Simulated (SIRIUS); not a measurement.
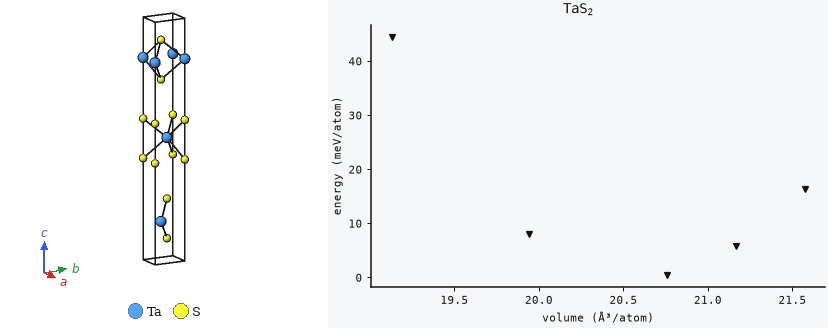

The picture above shows the energy against volume for TaS₂, space group R3m (No. 160). The conventional cell is drawn beside the plot.

Starting cell:
```
Ta S
1.0
     1.66881    0.96349    6.32841
    -1.66881    0.96349    6.32841
     0.00000   -1.92698    6.32841
Ta S
1 2
Direct
  0.16675 0.16675 0.16675
  0.41845 0.41845 0.41845
  0.58181 0.58181 0.58181
```

Calculation (SIRIUS 7.12.0): all-electron LAPW DFT, no spin polarisation; energies at scaled volumes of the given cell, shape and fractions fixed, counted from the fit's minimum, third-order Birch-Murnaghan fit. Level: PBE.

- k mesh: 9×9×9
- occupations: Fermi–Dirac
- smearing width: 0.05 eV
- potentials: all electron FP LAPW
- program settings: basis apw+lo standard, gk cutoff 3.82 1/bohr, pw cutoff 20 1/bohr

The points at volume 19.54 Å³/atom and 20.35 Å³/atom are left out of the plot. What values does the calculation give there?

```tsv
volume (Å³/atom)	energy (meV/atom)
19.54	22.32
20.35	1.06
```

Keep in mind: shape and atomic fractions are frozen while scaling, which makes layered, chain and framework solids too stiff.

Cost: the PBE equation of state behind this (3 atoms in its input) took 56 min of wall time on one thread of Arm Neoverse V1. The host was shared, so the time is rough.
